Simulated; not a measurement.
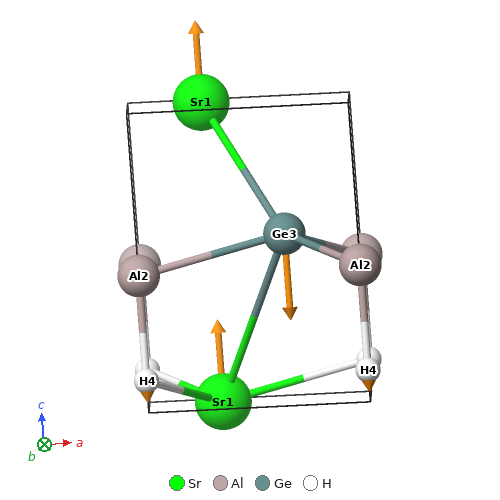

The system is SrAlGeH (P3m1, No. 156; 4 atoms in the cell); the picture shows the reference structure; orange arrows give the pattern of the mode. 
- The energy is mapped over a normal mode and a strain (zone-centre modes of the 4-atom cell of this scan) (x along [1 0 0], y along [1 2 0], z along [0 0 1] of the conventional cell).
- First axis: amplitude of mode 4 (116 cm⁻¹), largest displacement in the unstrained cell. Second axis: equal normal strain along x and y.
- Nothing is relaxed (the pattern is fixed in fractional coordinates).
- The grid has 5 × 5 points.
- Points are written as (first, second).
- Energies: meV per cell, counted from the lowest grid point.
- All numbers below come from DFT PBE, scalar-relativistic, plane waves, PAW. Settings: cutoff 520 eV, k-mesh 9×9×6 in the order of the run's cell vectors, gaussian smearing 0.05 eV, no spin polarisation.

Its coordinates:

```
CELL_PARAMETERS angstrom
4.26823 0.00000 0.00000
-2.13411 3.69640 0.00000
0.00000 0.00000 4.98341
ATOMIC_POSITIONS crystal
Sr 0.33333 0.66667 0.00196
Al 0.00000 0.00000 0.45785
Ge 0.66667 0.33333 0.56250
H 0.00000 0.00000 0.10688
```

Range: amplitude of mode 4 (116 cm⁻¹), largest displacement in the unstrained cell from −0.303 to 0.303 Å; equal normal strain along x and y from −4 to 4 %.

### What will the energy surface look like?

The lowest grid point is at (0.000 Å, 0 %). No other kind of well shows on this grid. The highest grid point, (−0.303 Å, −4 %), lies 540 meV above the lowest. The gap on the k-mesh is 0.7 eV at the lowest point and runs from 0.5 to 1.1 eV over the map.

```csv
"second ↓, first →",−0.303,−0.151,0.000,0.151,0.303
4,369,175,116,175,343
2,322,100,31,95,284
0,329,78,0,72,284
−2,398,119,34,118,357
−4,540,233,146,246,516
```

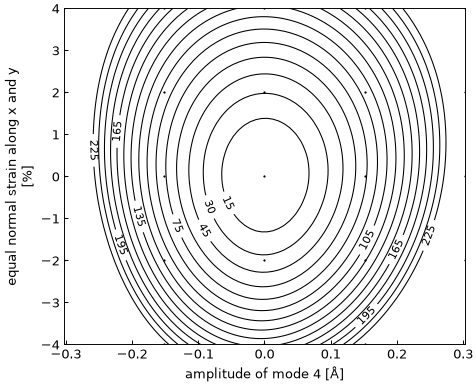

The picture shows contour lines labelled in meV (none above 225), dots at the grid points. Between grid points the surface is interpolated.

Each point was launched as `dft run input.yaml --threads 1 --pin off --max-ram 2048MiB --backend cpu --events-out ev --progress --plain --runs-dir out`. Time for the 25 points that were run: 5.8 min on 1 thread of Arm Neoverse V1, with other jobs on the host.
